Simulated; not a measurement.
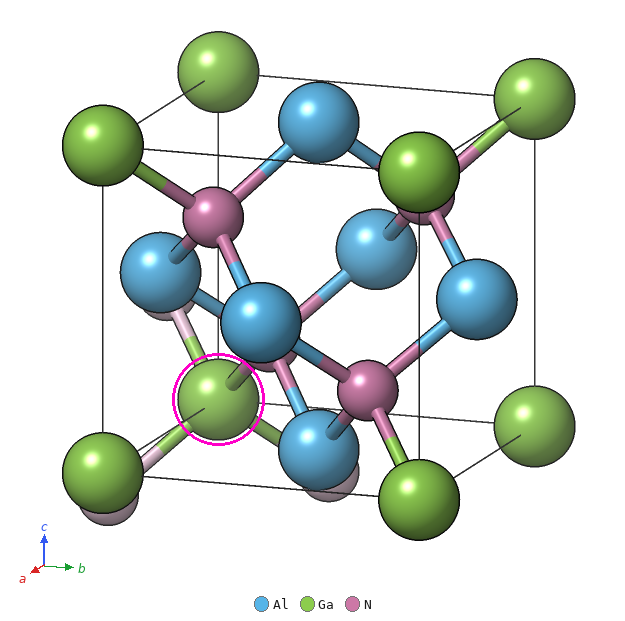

We look at a ball-and-stick model of the crystal slightly off an axis. The edges of the conventional unit cell are marked. The neighbours of the ringed atom that lie outside the box are added in fainter colours.

The composition is Al₃GaN₄.

What is the coordination of N?

Answer. Each N has three Al and one Ga in a tetrahedral arrangement.

What sits at the ringed site, and what is around it?

Answer. It is the only gallium atom in the cell, bonded to four N in a tetrahedral arrangement.

What is the topology of the bonding, in broad terms?

Answer. The bonds build a three-dimensional framework.

Origin of the cell: a structure listed in the Materials Project. Earlier steps of the study, as a rule a relaxation of our own, may have changed the cell and positions, so they can lie some per cent off the listed ones. The program was used for an electronic-structure calculation on it.

Run time: a run of the calculation behind this (8 atoms in its input, 2 SCF iterations) took 28 s (wall time) on 2 threads of Intel Xeon at 2.5 GHz (Skylake/Cascade Lake), with a peak memory of 0.54 GiB. The host was shared with other jobs. The program was a development build.
